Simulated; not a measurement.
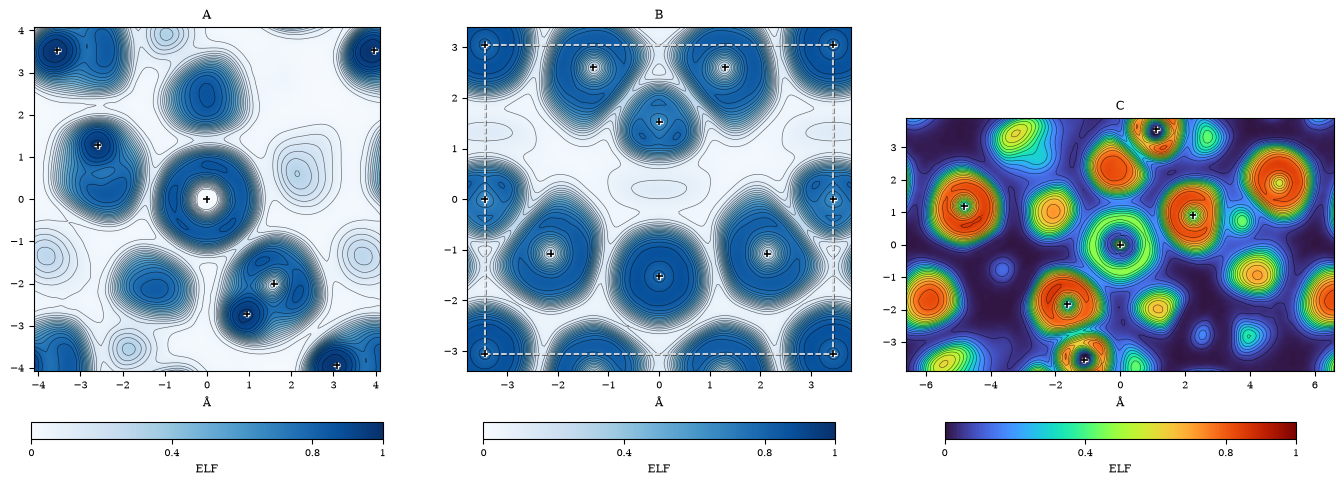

The electron localisation function of 3 systems, each on a plane through atoms (crosses mark nuclei in the plane).

Method: DFT PBEsol, scalar-relativistic, plane waves, PAW.

System 1: LaH3O3, the (111) plane of the conventional cell. Space group P6₃/m; a generated structure, not necessarily the stable one.

```cif
data_structure
_symmetry_space_group_name_H-M 'P 1'
_symmetry_Int_Tables_number 1
_cell_length_a 6.4934
_cell_length_b 6.4934
_cell_length_c 3.7901
_cell_angle_alpha 90.000
_cell_angle_beta 90.000
_cell_angle_gamma 120.000
_cell_volume 138.40
loop_
_atom_site_label
_atom_site_type_symbol
_atom_site_fract_x
_atom_site_fract_y
_atom_site_fract_z
_atom_site_occupancy
La1 La 0.33333 0.66667 0.25000 1
La2 La 0.66667 0.33333 0.75000 1
H1 H 0.27847 0.13794 0.25000 1
H2 H 0.14053 0.27847 0.75000 1
H3 H 0.86206 0.14053 0.25000 1
H4 H 0.72153 0.86206 0.75000 1
H5 H 0.85947 0.72153 0.25000 1
H6 H 0.13794 0.85947 0.75000 1
O1 O 0.39007 0.30876 0.25000 1
O2 O 0.08131 0.39007 0.75000 1
O3 O 0.69124 0.08131 0.25000 1
O4 O 0.60993 0.69124 0.75000 1
O5 O 0.91869 0.60993 0.25000 1
O6 O 0.30876 0.91869 0.75000 1
```

System 2: LuVO4, the (010) plane of the conventional cell. Space group I4₁/amd; computed pressure about 8 GPa in this cell; computed without spin polarisation.

```
Lu V O
1.0
     6.88082    0.00000    0.00000
     0.00000    6.88082    0.00000
     0.00000    0.00000    6.10007
Lu V O
4 4 16
Direct
  0.00000 0.50000 0.25000
  0.50000 0.00000 0.75000
  0.00000 0.00000 0.00000
  0.50000 0.50000 0.50000
  0.00000 0.00000 0.50000
  0.50000 0.50000 0.00000
  0.50000 0.00000 0.25000
  0.00000 0.50000 0.75000
  0.00000 0.18929 0.32286
  0.50000 0.68929 0.82286
  0.31071 0.00000 0.07286
  0.81071 0.50000 0.57286
  0.00000 0.81071 0.32286
  0.50000 0.31071 0.82286
  0.68929 0.00000 0.07286
  0.18929 0.50000 0.57286
  0.00000 0.31071 0.92714
  0.50000 0.81071 0.42714
  0.31071 0.50000 0.17714
  0.81071 0.00000 0.67714
  0.50000 0.18929 0.42714
  0.00000 0.68929 0.92714
  0.18929 0.00000 0.67714
  0.68929 0.50000 0.17714
```

System 3: NaBiW2O8, the (111) plane of the conventional cell. Space group I-4; a structure from a database of computed crystals, not necessarily the ambient phase.

Question: Which map belongs to which system?

Answer: Panel A is system 1, LaH3O3: the plane holds La, H and O. O–H (0.98 Å): the ELF climbs to about 1 towards the hydrogen, as it does in any bond to H: a covalent bond by its length. Panel B is system 2, LuVO4: the plane holds Lu, V and O. V–O (1.69 Å): the ELF peaks at about 0.80 in the valence shell of O, 0.5 Å from its nucleus, and is about 0.30 at the midpoint. Panel C is system 3, NaBiW2O8: the plane holds Bi, W and O. W–O (1.79 Å): the ELF peaks at about 0.75 in the valence shell of O, 0.5 Å from its nucleus, and drops to about 0.30 between the two atoms.

Wall-clock times: PBEsol cell relaxation (12 atoms), 8.3 s on 8 threads; PBEsol single point (2 runs, 12 to 14 atoms), 21 to 50 s each on 4 threads. They ran on various AMD EPYC and Intel Xeon processors. Launch command of the longest: `dft run input.yaml --threads 4 --pin off --max-ram 10240MiB --backend cpu --events-out ev --progress --plain --runs-dir out`. Each time covers all that its run computed. The hosts were shared, so the times are rough. The program was a development build.
